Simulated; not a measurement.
Nudged elastic band of Sn (part 1 of 2)

Sn (defect cell, 19 atoms in the cell), computed with DFT PBE+D3(BJ), scalar-relativistic, plane waves, PAW, no spin polarisation.

The structure derives from a Materials Project entry. It belongs to a series of runs on one base structure; here: band between the two ends.

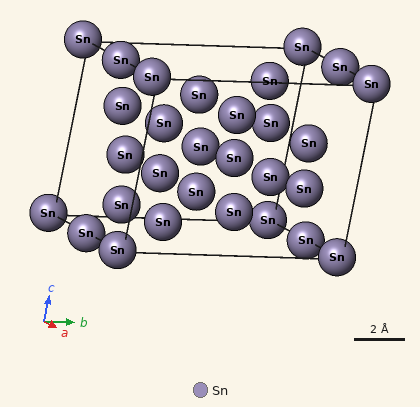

*The starting structure (spheres-only view of the cell of the calculation, seen slightly off an axis).*

**Key numbers**

- outcome: converged
- highest image above the start: 0.105 eV
- highest image above the end: 0.105 eV
- electrons treated: 266
- hardware: 4 threads of Arm Neoverse V1, 24 GiB of memory available, shared host
- wall time: 18 min (CPU time 70 min)
- peak memory: 4.8 GiB

**Notes**

The order of the saddle point was not checked.

**Input**
```yaml
crystal:
  lattice:
    - [0.0, 0.0, -8.6699627816]
    - [7.0176262609, -3.509227412, -4.3349813908]
    - [-3.5088131304, -7.018454824, -4.3349813908]
  atoms:
    - { symbol: Sn, position: [0.9174947558, 0.4208549027, 0.791700708] }
    - { symbol: Sn, position: [0.45, 0.7, 0.9] }
    - { symbol: Sn, position: [0.8092155421, 0.8082884724, 0.6208698595] }
    - { symbol: Sn, position: [0.8295125456, 0.128005017, 0.7129698918] }
    - { symbol: Sn, position: [0.3699496335, 0.4208549027, 0.791700708] }
    - { symbol: Sn, position: [0.7408366328, 0.5090244547, 0.5093022796] }
    - { symbol: Sn, position: [0.2616261259, 0.8082884724, 0.6208698595] }
    - { symbol: Sn, position: [0.6424434537, 0.8870849768, 0.3280281158] }
    - { symbol: Sn, position: [0.350160166, 0.0906795199, 0.7090001481] }
    - { symbol: Sn, position: [0.7000226295, 0.2, 0.4] }
    - { symbol: Sn, position: [0.2575565463, 0.5129150232, 0.4719718842] }
    - { symbol: Sn, position: [0.6383738741, 0.5917115276, 0.1791301405] }
    - { symbol: Sn, position: [0.1591633672, 0.8909755453, 0.2906977204] }
    - { symbol: Sn, position: [0.1999773705, 0.2, 0.4] }
    - { symbol: Sn, position: [0.549839834, 0.3093204801, 0.0909998519] }
    - { symbol: Sn, position: [0.0907844579, 0.5917115276, 0.1791301405] }
    - { symbol: Sn, position: [0.5300503665, -0.0208549027, 0.008299292] }
    - { symbol: Sn, position: [0.0704874544, 0.271994983, 0.0870301082] }
    - { symbol: Sn, position: [-0.0174947558, -0.0208549027, 0.008299292] }
basis:
  ecutwfc: 420
kpoints:
  mp_grid: { grid: [4, 4, 4] }
hamiltonian:
  xc: pbe
  dispersion: d3bj
scf:
  occupations: { method: gaussian, width: 0.1 }
output:
  forces: true
neb:
  images: 1
  f_tol: 0.05
  max_iterations: 60
  order_check: false
  final_atoms:
    - { symbol: Sn, position: [0.9001602827, 0.3906787135, 0.809000721] }
    - { symbol: Sn, position: [0.4674954572, 0.7208551325, 0.8917003898] }
    - { symbol: Sn, position: [0.8075568908, 0.8129151518, 0.5719710666] }
    - { symbol: Sn, position: [0.8116251933, 0.1082887966, 0.7208700832] }
    - { symbol: Sn, position: [0.379512061, 0.4280058519, 0.8129700262] }
    - { symbol: Sn, position: [0.7499773669, 0.5, 0.5] }
    - { symbol: Sn, position: [0.2908359314, 0.8090250515, 0.6093030857] }
    - { symbol: Sn, position: [0.6407840731, 0.8917112034, 0.2791299168] }
    - { symbol: Sn, position: [0.3592159269, 0.1082887966, 0.7208700832] }
    - { symbol: Sn, position: [0.7091640686, 0.1909749485, 0.3906969143] }
    - { symbol: Sn, position: [0.2500226331, 0.5, 0.5] }
    - { symbol: Sn, position: [0.620487939, 0.5719941481, 0.1870299738] }
    - { symbol: Sn, position: [0.1883748067, 0.8917112034, 0.2791299168] }
    - { symbol: Sn, position: [0.1924431092, 0.1870848482, 0.4280289334] }
    - { symbol: Sn, position: [0.5325045428, 0.2791448675, 0.1082996102] }
    - { symbol: Sn, position: [0.0998397173, 0.6093212865, 0.190999279] }
    - { symbol: Sn, position: [0.9199490205, -0.2791448675, -0.1082996102] }
    - { symbol: Sn, position: [0.0800509795, 0.2791448675, 0.1082996102] }
    - { symbol: Sn, position: [0.0, 0.0, 0.0] }
  climbing: immediate
```

Run as:
```bash
dft run input.yaml --threads 4 --pin off --max-ram 9216MiB --backend cpu --events-out ev --progress --plain --runs-dir out
```

**Output**
```
Warning: neb: disabling space-group detection — the band's intermediate images generally break the endpoint symmetry, so no spatial operation reduces the k-mesh or symmetrises the density, except that a semilocal band can use its path's symmetry ahead of convergence; time reversal is kept, so that k and −k are solved as one point where they differ and the mesh holds both, and exact exchange and, on two spinor components, a DFT+U term hold to it where the run has them: on two components no moment then forms, and a state that bears one, which a typed moment (crystal.atoms[].spin; refused beside efield: under a hybrid functional) reaches, can lie lower, under hf by electronvolts; crystal.symmetry.detect: false (a key that needs symmetry detection or time reversal refuses this as the deck is read) with time_reversal: false beside it drops time reversal too
Engine: dft, aarch64-unknown-linux-gnu
Pseudopotentials: kind: paw
Pseudopotential: Sn, paw, valence charge 14, recommended cutoff 420 eV (normal), Sn.paw
Functional definition: PBE
  parameter kappa = 0.804
  parameter beta = 0.06672455060314922
  exchange = pbe_x(kappa = kappa, mu = beta*pi^2/3)
  correlation = pbe_c(beta = beta)
NEB image 0
Crystal: 19 atoms, lattice volume = 533.776 Å³
Basis set: ecut = 420 eV, 10435 PW (Γ), exchange–correlation on 120×120×120 points (8 copies of the dense FFT grid, shifted against one another)
Bands: 160, of which v1, the nominal top of the filled ones, is band 133 counted from 1 (132 counted from 0)
Symmetry: 1 space group operations
k-points: 36 of 64 (time reversal used)
Non-local potential: Sn, projectors of the file, l = 0: 2, l = 1: 2, l = 2: 2, l = 3: 2
PAW form: soft (Blöchl's): semilocal exchange-correlation on the pseudo side does not see the compensation charge
PAW one-centre angular grid: Sn, 590 points (default); XC on 64 Gauss nodes
Initial density: superposition of atomic densities (neutral atoms: chi_scale 0, normalization atom), corrected by the library's trained network
Initial wavefunctions: pseudopotential atomic-orbital guess
Functional: x = pbe(κ = 0.804, μ = 0.2195149727645171), c = pbe(β = 0.06672455060314922)
SCF iter   1: F=—  HF=-114465.597526 eV  |F-HF|=—  |Δ(HF+E_count)|=         —  Δρ=1.16e-3  dr2=1.39e-2  ethr=1.77e-3  ⟨swp⟩=6.8  Hψ=22539  notcnv=0  defer=69
preconditioner: auto → Kerker (q_TF=auto, 2.429 Å⁻¹)  [metal: Δε(μ)=0.023 eV  Ē_g=18.933 eV  σ=0.100 eV  W_gap=0.13  n_scr=126 (ndim 8)  ℏωp=26.2 eV  f_vac=0.007  D(μ)=13.17/eV (n_scr^D=70)]
SCF iter   2: F=—  HF=-114465.583743 eV  |F-HF|=—  |Δ(HF+E_count)|=   1.38e-2  Δρ=9.49e-4  dr2=5.73e-3  ethr=5.24e-6  ⟨swp⟩=2.0  Hψ=11077  notcnv=0  defer=76
SCF iter   3: F=—  HF=-114465.583373 eV  |F-HF|=—  |Δ(HF+E_count)|=   3.71e-4  Δρ=4.98e-4  dr2=2.20e-3  ethr=2.15e-6  ⟨swp⟩=2.2  Hψ=8042  notcnv=0  defer=76
SCF iter   4: F=—  HF=-114465.583343 eV  |F-HF|=—  |Δ(HF+E_count)|=   2.98e-5  Δρ=2.07e-4  dr2=1.62e-4  ethr=8.27e-7  ⟨swp⟩=3.0  Hψ=10781  notcnv=0  defer=76
SCF iter   5: F=—  HF=-114465.583275 eV  |F-HF|=—  |Δ(HF+E_count)|=   6.80e-5  Δρ=5.13e-5  dr2=1.20e-5  ethr=6.08e-8  ⟨swp⟩=2.0  Hψ=9912  notcnv=0  defer=76
SCF iter   6: F=—  HF=-114465.583388 eV  |F-HF|=—  |Δ(HF+E_count)|=   1.13e-4  Δρ=1.36e-5  dr2=1.07e-6  ethr=4.50e-9  ⟨swp⟩=2.0  Hψ=9927  notcnv=0  defer=76
SCF iter   7: F=—  HF=-114465.583388 eV  |F-HF|=—  |Δ(HF+E_count)|=   3.91e-7  Δρ=7.20e-6  dr2=4.01e-7  ethr=4.02e-10  ⟨swp⟩=2.0  Hψ=9901  notcnv=0  defer=76
SCF iter   8: F=—  HF=-114465.583388 eV  |F-HF|=—  |Δ(HF+E_count)|=   1.33e-7  Δρ=3.41e-6  dr2=1.05e-7  ethr=1.51e-10  ⟨swp⟩=2.0  Hψ=6475  notcnv=0  defer=76
SCF iter   9: F=-114465.583388 eV  HF=-114465.583388 eV  |F-HF|=5.05e-9  |Δ(HF+E_count)|=   9.30e-9  Δρ=8.73e-7  dr2=9.69e-9  ethr=3.76e-11  ⟨swp⟩=4.0  Hψ=16849  notcnv=0
SCF 1 converged in 9 iterations: F = -114465.583388 eV  dr2 = 9.69e-9
  greatest PAW one-centre occupation: 0.991 electrons in one spin orbital (limit 2), on the Sn atom at site 13 (counted from 0), in its partial waves of l = 2
NSCF: frozen V_eff on 36 k-points
NEB image 2
SCF iter   1: F=—  HF=-114465.597507 eV  |F-HF|=—  |Δ(HF+E_count)|=         —  Δρ=1.16e-3  dr2=1.39e-2  ethr=1.77e-3  ⟨swp⟩=6.8  Hψ=22530  notcnv=0  defer=70
SCF iter   2: F=—  HF=-114465.583730 eV  |F-HF|=—  |Δ(HF+E_count)|=   1.38e-2  Δρ=9.49e-4  dr2=5.72e-3  ethr=5.24e-6  ⟨swp⟩=2.0  Hψ=11079  notcnv=0  defer=77
SCF iter   3: F=—  HF=-114465.583367 eV  |F-HF|=—  |Δ(HF+E_count)|=   3.63e-4  Δρ=4.98e-4  dr2=2.20e-3  ethr=2.15e-6  ⟨swp⟩=2.2  Hψ=8474  notcnv=0  defer=77
SCF iter   4: F=—  HF=-114465.583345 eV  |F-HF|=—  |Δ(HF+E_count)|=   2.12e-5  Δρ=2.07e-4  dr2=1.61e-4  ethr=8.26e-7  ⟨swp⟩=3.0  Hψ=10762  notcnv=0  defer=77
SCF iter   5: F=—  HF=-114465.583261 eV  |F-HF|=—  |Δ(HF+E_count)|=   8.42e-5  Δρ=5.15e-5  dr2=1.20e-5  ethr=6.06e-8  ⟨swp⟩=2.0  Hψ=9912  notcnv=0  defer=77
SCF iter   6: F=—  HF=-114465.583388 eV  |F-HF|=—  |Δ(HF+E_count)|=   1.27e-4  Δρ=1.36e-5  dr2=1.07e-6  ethr=4.52e-9  ⟨swp⟩=2.0  Hψ=9927  notcnv=0  defer=77
SCF iter   7: F=—  HF=-114465.583388 eV  |F-HF|=—  |Δ(HF+E_count)|=   3.96e-7  Δρ=7.24e-6  dr2=4.02e-7  ethr=4.04e-10  ⟨swp⟩=2.0  Hψ=9896  notcnv=0  defer=77
SCF iter   8: F=—  HF=-114465.583388 eV  |F-HF|=—  |Δ(HF+E_count)|=   1.33e-7  Δρ=3.40e-6  dr2=1.05e-7  ethr=1.51e-10  ⟨swp⟩=2.0  Hψ=6475  notcnv=0  defer=77
SCF iter   9: F=-114465.583388 eV  HF=-114465.583388 eV  |F-HF|=5.15e-9  |Δ(HF+E_count)|=   9.08e-9  Δρ=8.90e-7  dr2=9.60e-9  ethr=3.76e-11  ⟨swp⟩=4.0  Hψ=16849  notcnv=0
SCF 2 converged in 9 iterations: F = -114465.583388 eV  dr2 = 9.60e-9
  greatest PAW one-centre occupation: 0.991 electrons in one spin orbital (limit 2), on the Sn atom at site 5 (counted from 0), in its partial waves of l = 2
NSCF: frozen V_eff on 36 k-points
NEB end point (image 0): max|allowed force component| = 1.470e-2 eV/Å (the criterion of neb.relax_end_points is 1.000e-2)
NEB end point (image 2): max|allowed force component| = 1.470e-2 eV/Å (the criterion of neb.relax_end_points is 1.000e-2)
NEB image 1
SCF iter   1: F=—  HF=-114465.148069 eV  |F-HF|=—  |Δ(HF+E_count)|=         —  Δρ=1.28e-3  dr2=2.40e-2  ethr=1.77e-3  ⟨swp⟩=6.6  Hψ=22291  notcnv=0  defer=57
preconditioner: auto → Kerker (q_TF=auto, 2.429 Å⁻¹)  [metal: Δε(μ)=0.007 eV  Ē_g=18.940 eV  σ=0.100 eV  W_gap=0.04  n_scr=126 (ndim 8)  ℏωp=26.2 eV  f_vac=0.000  D(μ)=12.80/eV (n_scr^D=70)]
SCF iter   2: F=—  HF=-114465.133298 eV  |F-HF|=—  |Δ(HF+E_count)|=   1.48e-2  Δρ=9.70e-4  dr2=1.02e-2  ethr=9.01e-6  ⟨swp⟩=2.0  Hψ=11091  notcnv=0  defer=62
SCF iter   3: F=—  HF=-114465.132346 eV  |F-HF|=—  |Δ(HF+E_count)|=   9.52e-4  Δρ=4.39e-4  dr2=3.33e-3  ethr=3.84e-6  ⟨swp⟩=2.7  Hψ=6079  notcnv=0  defer=62
SCF iter   4: F=—  HF=-114465.132040 eV  |F-HF|=—  |Δ(HF+E_count)|=   3.06e-4  Δρ=2.31e-4  dr2=2.18e-4  ethr=1.25e-6  ⟨swp⟩=2.0  Hψ=6219  notcnv=0  defer=62
SCF iter   5: F=—  HF=-114465.131951 eV  |F-HF|=—  |Δ(HF+E_count)|=   8.87e-5  Δρ=4.01e-5  dr2=1.40e-5  ethr=8.21e-8  ⟨swp⟩=2.0  Hψ=9915  notcnv=0  defer=62
SCF iter   6: F=—  HF=-114465.132083 eV  |F-HF|=—  |Δ(HF+E_count)|=   1.32e-4  Δρ=3.34e-5  dr2=4.59e-6  ethr=5.26e-9  ⟨swp⟩=2.0  Hψ=9942  notcnv=0  defer=62
SCF iter   7: F=—  HF=-114465.132081 eV  |F-HF|=—  |Δ(HF+E_count)|=   1.89e-6  Δρ=1.09e-5  dr2=6.17e-7  ethr=1.72e-9  ⟨swp⟩=2.0  Hψ=9835  notcnv=0  defer=62
SCF iter   8: F=-114465.132081 eV  HF=-114465.132081 eV  |F-HF|=3.78e-8  |Δ(HF+E_count)|=   1.83e-7  Δρ=2.79e-6  dr2=5.49e-8  ethr=3.76e-11  ⟨swp⟩=3.3  Hψ=21980  notcnv=0
SCF 3 converged in 8 iterations: F = -114465.132081 eV  dr2 = 5.49e-8
  greatest PAW one-centre occupation: 0.991 electrons in one spin orbital (limit 2), on the Sn atom at site 14 (counted from 0), in its partial waves of l = 2
NEB iter   1: max|band force component| = 5.959e-1 eV/Å  barrier→ = 0.4513 eV  barrier← = 0.4513 eV  CI = image 1  Δτ_max = 0.1641 Å  (26 SCF iters)
NEB image 1
Initial density: handed on by an earlier stage of this run
Initial wavefunctions: those handed on with the density
iter 1 solved again at ethr=1.82e-5 eV; its pass at ethr=3.10e-3 eV (dr2=4.84e-2 eV) is discarded
SCF iter   1: F=—  HF=-114465.362537 eV  |F-HF|=—  |Δ(HF+E_count)|=         —  Δρ=2.48e-3  dr2=4.70e-2  ethr=1.82e-5  ⟨swp⟩=2.9  Hψ=26576  notcnv=0
preconditioner: auto → Kerker (q_TF=auto, 2.429 Å⁻¹)  [metal: Δε(μ)=0.007 eV  Ē_g=18.923 eV  σ=0.100 eV  W_gap=0.04  n_scr=126 (ndim 8)  ℏωp=26.2 eV  f_vac=0.000  D(μ)=12.25/eV (n_scr^D=70)]
SCF iter   2: F=—  HF=-114465.359300 eV  |F-HF|=—  |Δ(HF+E_count)|=   3.24e-3  Δρ=1.56e-3  dr2=2.09e-2  ethr=1.77e-5  ⟨swp⟩=1.0  Hψ=5760  notcnv=0
SCF iter   3: F=—  HF=-114465.356853 eV  |F-HF|=—  |Δ(HF+E_count)|=   2.45e-3  Δρ=1.72e-4  dr2=2.60e-4  ethr=7.84e-6  ⟨swp⟩=2.0  Hψ=6499  notcnv=0
SCF iter   4: F=—  HF=-114465.356865 eV  |F-HF|=—  |Δ(HF+E_count)|=   1.15e-5  Δρ=7.17e-5  dr2=5.15e-5  ethr=9.79e-8  ⟨swp⟩=2.0  Hψ=7157  notcnv=0
SCF iter   5: F=—  HF=-114465.356983 eV  |F-HF|=—  |Δ(HF+E_count)|=   1.18e-4  Δρ=1.95e-5  dr2=4.75e-6  ethr=1.94e-8  ⟨swp⟩=2.0  Hψ=6973  notcnv=0
SCF iter   6: F=—  HF=-114465.356983 eV  |F-HF|=—  |Δ(HF+E_count)|=   2.39e-7  Δρ=7.94e-6  dr2=7.51e-7  ethr=1.79e-9  ⟨swp⟩=2.0  Hψ=10568  notcnv=0
SCF iter   7: F=—  HF=-114465.356983 eV  |F-HF|=—  |Δ(HF+E_count)|=   5.27e-9  Δρ=3.21e-6  dr2=1.24e-7  ethr=2.82e-10  ⟨swp⟩=2.0  Hψ=10556  notcnv=0
SCF iter   8: F=-114465.356983 eV  HF=-114465.356983 eV  |F-HF|=3.70e-9  |Δ(HF+E_count)|=   1.25e-9  Δρ=1.15e-6  dr2=1.75e-8  ethr=3.76e-11  ⟨swp⟩=4.2  Hψ=16907  notcnv=0
SCF 4 converged in 8 iterations: F = -114465.356983 eV  dr2 = 1.75e-8
  greatest PAW one-centre occupation: 0.991 electrons in one spin orbital (limit 2), on the Sn atom at site 0 (counted from 0), in its partial waves of l = 2
NEB iter   2: max|band force component| = 7.899e-2 eV/Å  barrier→ = 0.2264 eV  barrier← = 0.2264 eV  CI = image 1  Δτ_max = 0.0802 Å  (8 SCF iters)
[... from here on the SCF iterations and repeated set-up lines of each step are left out, up to the last step ...]
NEB image 1
SCF 5 converged in 7 iterations: F = -114465.411227 eV  dr2 = 3.40e-8
NEB iter   3: max|band force component| = 5.238e-2 eV/Å  barrier→ = 0.1722 eV  barrier← = 0.1722 eV  CI = image 1  Δτ_max = 0.1444 Å  (7 SCF iters)
NEB image 1
SCF 6 converged in 7 iterations: F = -114465.451335 eV  dr2 = 4.33e-8
NEB iter   4: max|band force component| = 6.729e-2 eV/Å  barrier→ = 0.1321 eV  barrier← = 0.1321 eV  CI = image 1  Δτ_max = 0.0512 Å  (7 SCF iters)
NEB image 1
SCF 7 converged in 6 iterations: F = -114465.465834 eV  dr2 = 5.71e-8
NEB iter   5: max|band force component| = 4.444e-2 eV/Å  barrier→ = 0.1176 eV  barrier← = 0.1176 eV  CI = image 1  Δτ_max = 0.0738 Å  (6 SCF iters)
NEB image 1
SCF 8 converged in 6 iterations: F = -114465.473673 eV  dr2 = 6.66e-8
NEB iter   6: max|band force component| = 3.301e-2 eV/Å  barrier→ = 0.1097 eV  barrier← = 0.1097 eV  CI = image 1  Δτ_max = 0.0485 Å  (6 SCF iters)
NEB image 1
SCF 9 converged in 6 iterations: F = -114465.476699 eV  dr2 = 4.40e-8
NEB iter   7: max|band force component| = 1.710e-2 eV/Å  barrier→ = 0.1067 eV  barrier← = 0.1067 eV  CI = image 1  Δτ_max = 0.0202 Å  (6 SCF iters)
NEB image 1
SCF 10 converged in 6 iterations: F = -114465.477740 eV  dr2 = 1.66e-8
NEB iter   8: max|band force component| = 1.458e-2 eV/Å  barrier→ = 0.1056 eV  barrier← = 0.1056 eV  CI = image 1  Δτ_max = 0.0222 Å  (6 SCF iters)
NEB image 1
iter 1 solved again at ethr=2.36e-7 eV; its pass at ethr=3.10e-3 eV (dr2=6.28e-4 eV) is discarded
SCF iter   1: F=—  HF=-114465.478416 eV  |F-HF|=—  |Δ(HF+E_count)|=         —  Δρ=3.75e-4  dr2=6.78e-4  ethr=2.36e-7  ⟨swp⟩=3.2  Hψ=22899  notcnv=0
preconditioner: auto → Kerker (q_TF=auto, 2.429 Å⁻¹)  [metal: Δε(μ)=0.013 eV  Ē_g=18.928 eV  σ=0.100 eV  W_gap=0.07  n_scr=126 (ndim 8)  ℏωp=26.2 eV  f_vac=0.000  D(μ)=10.63/eV (n_scr^D=70)]
SCF iter   2: F=—  HF=-114465.478377 eV  |F-HF|=—  |Δ(HF+E_count)|=   3.92e-5  Δρ=2.37e-4  dr2=3.11e-4  ethr=2.36e-7  ⟨swp⟩=1.0  Hψ=5808  notcnv=0
SCF iter   3: F=—  HF=-114465.478350 eV  |F-HF|=—  |Δ(HF+E_count)|=   2.69e-5  Δρ=2.60e-5  dr2=6.09e-6  ethr=1.17e-7  ⟨swp⟩=2.0  Hψ=6196  notcnv=0
SCF iter   4: F=—  HF=-114465.478480 eV  |F-HF|=—  |Δ(HF+E_count)|=   1.30e-4  Δρ=1.15e-5  dr2=1.29e-6  ethr=2.29e-9  ⟨swp⟩=3.0  Hψ=11763  notcnv=0
SCF iter   5: F=—  HF=-114465.478480 eV  |F-HF|=—  |Δ(HF+E_count)|=   1.67e-7  Δρ=3.24e-6  dr2=1.29e-7  ethr=4.84e-10  ⟨swp⟩=2.0  Hψ=7058  notcnv=0
SCF iter   6: F=-114465.478480 eV  HF=-114465.478480 eV  |F-HF|=3.49e-9  |Δ(HF+E_count)|=   1.51e-8  Δρ=1.15e-6  dr2=1.20e-8  ethr=3.76e-11  ⟨swp⟩=4.6  Hψ=17154  notcnv=0
SCF 11 converged in 6 iterations: F = -114465.478480 eV  dr2 = 1.20e-8
NEB image 1
NSCF: frozen V_eff on 36 k-points
the band table was solved once a step of the walk had ended and its energy, with any forces and stress, was formed, with the checks that follow a solve (20644 applications of the Hamiltonian). They found nothing against the state; the energy, forces and stress were not computed again (output.eigenvalues in the input reference)
NEB iter   9: max|band force component| = 1.497e-2 eV/Å  barrier→ = 0.1049 eV  barrier← = 0.1049 eV  CI = image 1  Δτ_max = 0.0000 Å  (6 SCF iters)
```

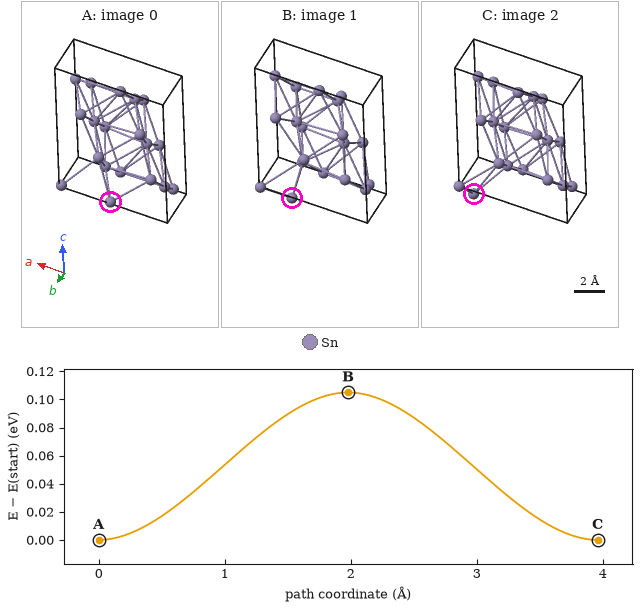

*Images of the last band (counted from 0; ball-and-stick, reduced simulation cell, seen at an oblique angle), with the moving atom and its periodic copies ringed, above the energy along the path; the line is a cubic interpolation that uses the forces.*

The highest image is number 1, 0.105 eV above the start and 0.105 eV above the end (the climbing image); start and end have the same energy. The path is 3.96 Å long, and Sn17 moves most (2.83 Å). The band converged in 9 iterations.

```
SCF converged after 6 iterations
Free energy (F): -114465.478480 eV
Harris-Foulkes:  -114465.478480 eV  (|F-HF|=3.49e-9)
Internal energy: -114465.425379 eV  (E = F + TS)
E sigma→0 (E₀):  -114465.451929 eV
Entropy (-TS):   -0.053101 eV (-2.795 meV/atom)
Fermi energy:    10.406650 eV
--- Per-component energies (eV) ---
  E_band       = -1662.042477
  E_kinetic    = 3531.031646
  E_local      = -16368.320748  (includes V_loc(G=0)·N_el)
  E_nonlocal   = -621.437582
  E_hartree    = 10163.380477
  E_xc         = -7273.817251
  E_vxc        = -1828.278606  (∫ρ·V_xc dr)
  E_paw        = -78560.048954  (= ΣΔE_a)
  E_vpaw       = -6701.800542  (= ΣTr[D̂ρ^β])
  E_aug_tail   = -0.000008  (compensation charges beyond the density's cutoff)
  E_ewald      = -25329.129793
  E_disp       = -7.083167  (pairwise vdW)
  E_smearing   = -0.053101  (= −TS)
  E_closure    = 0.000000  (closes the sum)
  Σ components = -114465.478480   (vs F -114465.478480, Δ=0.00e0)
--- Forces (eV/Å), atoms counted from 1 ---
  atom   1  Sn     0.00220971    -0.00085885    -0.00186196
  atom   2  Sn    -0.00039085     0.00700084    -0.00065464
  atom   3  Sn    -0.00146603     0.00855914     0.00257491
  atom   4  Sn    -0.00448613    -0.00607595    -0.00384536
  atom   5  Sn    -0.00370529    -0.00221341    -0.00091435
  atom   6  Sn     0.00165063    -0.00585143    -0.00586696
  atom   7  Sn     0.00459668     0.01363384    -0.00322316
  atom   8  Sn     0.00146615    -0.00855945    -0.00257480
  atom   9  Sn    -0.00347299    -0.00057732    -0.00245134
  atom  10  Sn    -0.00165031     0.00585152     0.00586692
  atom  11  Sn     0.00080164    -0.00276083     0.01496609
  atom  12  Sn     0.00448628     0.00607596     0.00384510
  atom  13  Sn    -0.00459627    -0.01363414     0.00322266
  atom  14  Sn    -0.00080188     0.00276133    -0.01496629
  atom  15  Sn    -0.00220955     0.00085899     0.00186226
  atom  16  Sn     0.00347282     0.00057686     0.00245138
  atom  17  Sn    -0.00000015     0.00000026     0.00000026
  atom  18  Sn     0.00370474     0.00221371     0.00091429
  atom  19  Sn     0.00039081    -0.00700106     0.00065498
  max |Σ_I F_I| component: 1.83e-8 eV/Å
--- Band table (eV; the first three rows and the last of 36) ---
```
